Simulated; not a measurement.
Single-point calculation, with input and output: Zn₈CS₉O (part 1 of 2)

The run: single-point calculation of Zn₈CS₉O (slab, 19 atoms in the cell). Method and program: DFT PBE+D3(BJ), scalar-relativistic, plane waves, PAW, no spin polarisation.

The structure derives from an entry of the Crystallography Open Database. It belongs to a series of runs on one base structure; here: the whole at its places in the relaxed adsorbed structure. Figures and captions count atoms from 1; the log counts them from 0 in places.

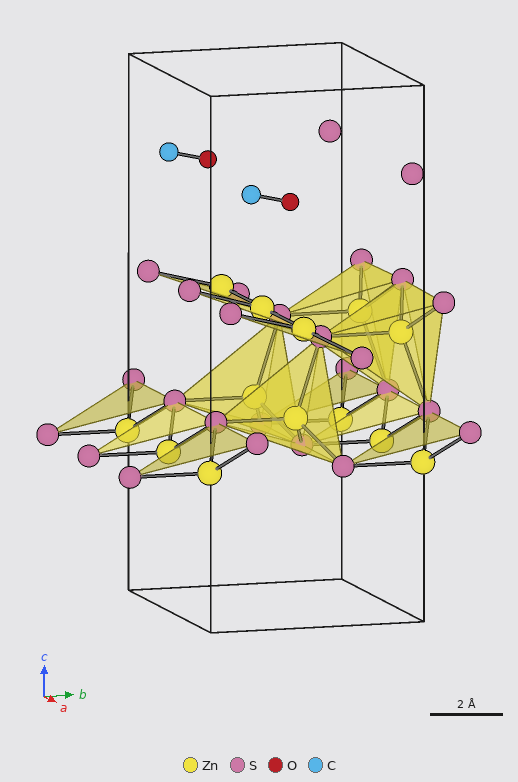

Fig. 1: The structure as given in the input (polyhedral view of the cell of the calculation, with the vacuum cut short, seen slightly off an axis; polyhedra are completed across the faces of the cell).

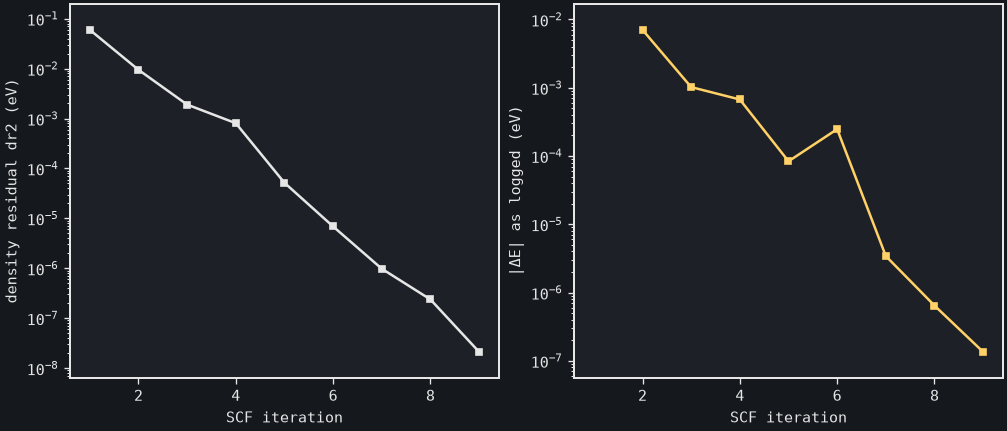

Fig. 2: Convergence of the self-consistent field: density residual dr2 and size of the energy change against the SCF iteration. The residual falls at every step.

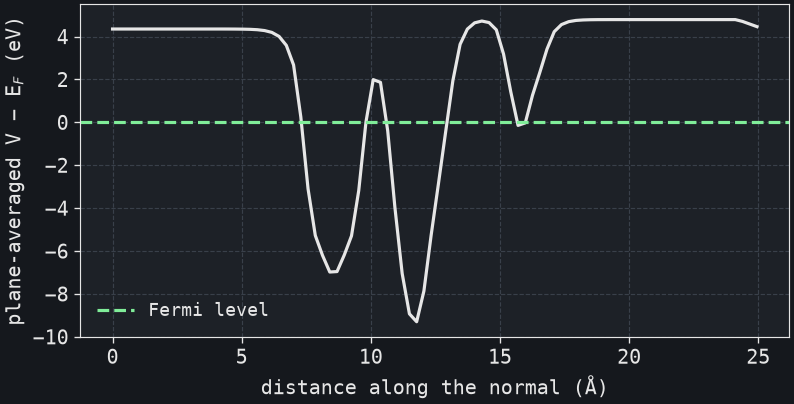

Fig. 3: Plane average of the electrostatic potential energy of an electron across the cell, from the Fermi level. The vacuum level lies 4.79 eV above the Fermi level on the upper side and 4.35 eV on the lower.

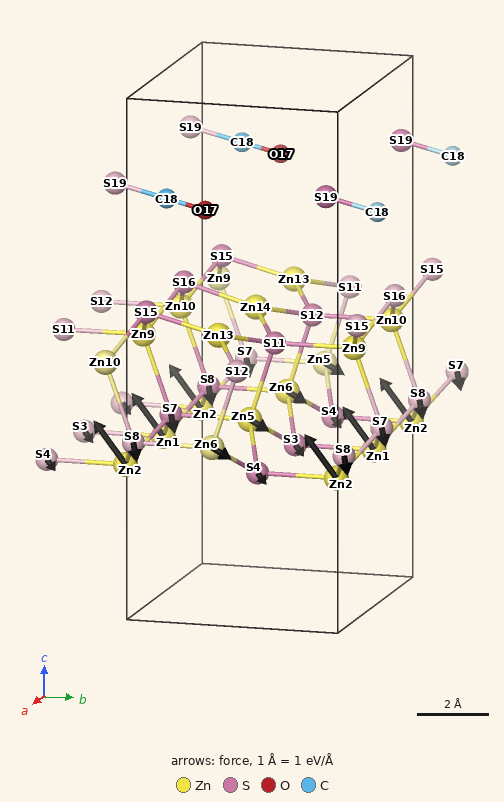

Fig. 4: Forces on the atoms as black arrows (ball-and-stick view of the cell of the calculation, with the vacuum cut short, seen slightly off an axis; neighbours outside the cell are drawn fainter; atoms are numbered from 1 in the order of the input); the smallest are left out. The largest act on Zn2 (1.55 eV/Å); Zn1 (1.53 eV/Å); Zn5, Zn6 (0.66 eV/Å); S7, S8 (0.58 eV/Å). The geometry is not a stationary point of this energy.

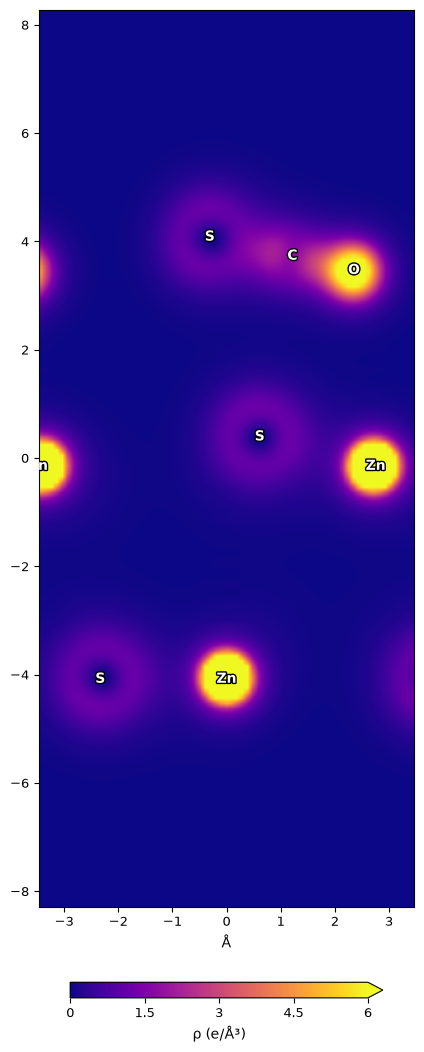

Fig. 5: Valence charge density (pseudo) on the (100) plane of the calculation cell, a cut from vacuum to vacuum. C–O (1.17 Å): ρ at the midpoint is about 3.6 e/Å³. C–S (1.56 Å): ρ is about 1.7 e/Å³ halfway. Zn–S (2.21 Å): the density is about 0.65 e/Å³ at the midpoint. Zn–S (2.33 Å): ρ is about 0.5 e/Å³ halfway. The density dies away to nearly zero in the vacuum. The fields are those of the smooth PAW valence density.

The input and output of the run follow.

**The input**
```yaml
crystal:
  lattice:
    - [7.5878855749, 0.0, 0.0]
    - [0.0, 6.2354893644, 0.0]
    - [0.0, 0.0, 25.2297677793]
  atoms:
    - { symbol: Zn, position: [0.5, 0.9943873706, 0.3170857564] }
    - { symbol: Zn, position: [0.0, 0.9943873706, 0.3170857564] }
    - { symbol: S, position: [0.5, 0.6206126294, 0.3170857564] }
    - { symbol: S, position: [0.0, 0.6206126294, 0.3170857564] }
    - { symbol: Zn, position: [0.75, 0.4943873706, 0.360495468] }
    - { symbol: Zn, position: [0.25, 0.4943873706, 0.360495468] }
    - { symbol: S, position: [0.75, 0.1206126294, 0.360495468] }
    - { symbol: S, position: [0.25, 0.1206126294, 0.360495468] }
    - { symbol: Zn, position: [0.74845873, 0.9887687017, 0.4509303275] }
    - { symbol: Zn, position: [0.25154127, 0.9887687017, 0.4509303275] }
    - { symbol: S, position: [0.7495541191, 0.6120934676, 0.4504480859] }
    - { symbol: S, position: [0.2504458809, 0.6120934676, 0.4504480859] }
    - { symbol: Zn, position: [0.0, 0.4360528672, 0.4729332641] }
    - { symbol: Zn, position: [0.5, 0.4340561938, 0.4729748173] }
    - { symbol: S, position: [0.0, 0.0928390652, 0.4944252038] }
    - { symbol: S, position: [0.5, 0.0927434762, 0.4965497985] }
    - { symbol: O, position: [0.0, 0.3722012482, 0.6162772502] }
    - { symbol: C, position: [0.0, 0.1893095735, 0.6267320131] }
    - { symbol: S, position: [0.0, -0.0550848778, 0.640680817] }
basis:
  ecutwfc: 420
kpoints:
  mp_grid: { grid: [2, 3, 1] }
hamiltonian:
  xc: pbe
  dispersion: d3bj
scf:
  occupations: { method: gaussian, width: 0.05 }
output:
  forces: true
  eigenvalues: true
  write_density: true
  volumetric_format: npy
efield:
  axis: 3
  dipole_correction: true
  ramp_width: 0.04
```

Command:
```bash
dft run input.yaml --threads 4 --pin off --max-ram 10240MiB --backend cpu --events-out ev --progress --plain --runs-dir out
```

**Output**
```
Engine: dft, aarch64-unknown-linux-gnu
Pseudopotentials: kind: paw
Pseudopotential: Zn, paw, valence charge 12, recommended cutoff 420 eV (normal), Zn.paw
Pseudopotential: S, paw, valence charge 6, recommended cutoff 420 eV (normal), S.paw
Pseudopotential: O, paw, valence charge 6, recommended cutoff 420 eV (normal), O.paw
Pseudopotential: C, paw, valence charge 4, recommended cutoff 420 eV (normal), C.paw
Functional definition: PBE
  parameter kappa = 0.804
  parameter beta = 0.06672455060314922
  exchange = pbe_x(kappa = kappa, mu = beta*pi^2/3)
  correlation = pbe_c(beta = beta)
Crystal: 19 atoms, lattice volume = 1193.726 Å³
Basis set: ecut = 420 eV, 23425 PW (Γ), exchange–correlation on 108×90×360 points (8 copies of the dense FFT grid, shifted against one another)
Bands: 99, of which v1, the nominal top of the filled ones, is band 80 counted from 1 (79 counted from 0)
Symmetry: 2 space group operations
Space group: Pm (ITA 6), of the structure as read, at distance tolerance 1.1e-4 Å
k-points: 4 of 6 (time reversal used)
Non-local potential: Zn, projectors of the file, l = 0: 2, l = 1: 2, l = 2: 3, l = 3: 1
Non-local potential: S, projectors of the file, l = 0: 2, l = 1: 2, l = 2: 2
Non-local potential: O, projectors of the file, l = 0: 2, l = 1: 2, l = 2: 1
Non-local potential: C, projectors of the file, l = 0: 2, l = 1: 2, l = 2: 1
PAW form: soft (Blöchl's): semilocal exchange-correlation on the pseudo side does not see the compensation charge
PAW one-centre angular grid: Zn, 590 points (default); XC on 64 Gauss nodes
PAW one-centre angular grid: S, 110 points (default); XC on 64 Gauss nodes
PAW one-centre angular grid: O, 110 points (default); XC on 64 Gauss nodes
PAW one-centre angular grid: C, 110 points (default); XC on 64 Gauss nodes
Initial density: superposition of atomic densities (neutral atoms: chi_scale 0, normalization atom), corrected by the library's trained network
Initial wavefunctions: pseudopotential atomic-orbital guess
Functional: x = pbe(κ = 0.804, μ = 0.2195149727645171), c = pbe(β = 0.06672455060314922)
```

A run of the PBE+D3(BJ) single point behind this (19 atoms in its input) took 26 s (wall time) on 4 threads of Arm Neoverse V1, with a peak memory of 2.2 GiB. The host was shared, and the program was a development build.
